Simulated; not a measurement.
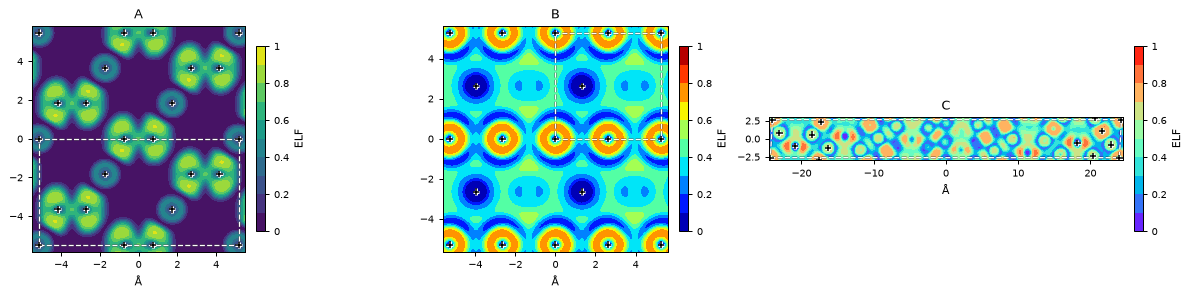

The electron localisation function of 3 systems, each on a plane through atoms (crosses mark nuclei in the plane).

Theory: DFT PBEsol, scalar-relativistic, plane waves, PAW.

System 1: MgO₂, the (110) plane of the conventional cell. Space group R-3m; a structure from a database of computed crystals, not necessarily the ambient phase; changed on purpose from its base cell (strain -0.015 along x and y, -0.015 along z, atoms carried along).

System 2: Ti₅Al₂C₃, the (111) plane of the conventional cell. Space group R-3m; a structure from a database of computed crystals, not necessarily the ambient phase; computed without spin polarisation.

System 3: Nb₃Sn, the (001) plane of the conventional cell. Space group Pm-3n; computed pressure about −2 GPa in this cell.

Question: Which map belongs to which system?

Answer: Panel A is system 1, MgO₂: the plane holds Mg and O. O–O (1.47 Å): the ELF peaks at about 0.70 between the atoms. Panel B is system 3, Nb₃Sn: the plane holds Nb and Sn. Nb–Nb (2.64 Å): the ELF is about 0.30 at the midpoint. Panel C is system 2, Ti₅Al₂C₃: the plane holds Ti, Al and C. Ti–C (2.06 Å): the ELF peaks at about 0.75 in the valence shell of C, 0.7 Å from its nucleus, and is about 0.30 at the midpoint.

Wall times: PBEsol single point (2 runs, 3 to 8 atoms), 4.6 to 15 s each on 1 to 2 threads; PBEsol cell relaxation (10 atoms), 8.8 min on 2 threads. They ran on various AMD EPYC and Arm Neoverse processors. This isn't a like-for-like benchmark. The hosts were shared with other jobs. The program was a development build.
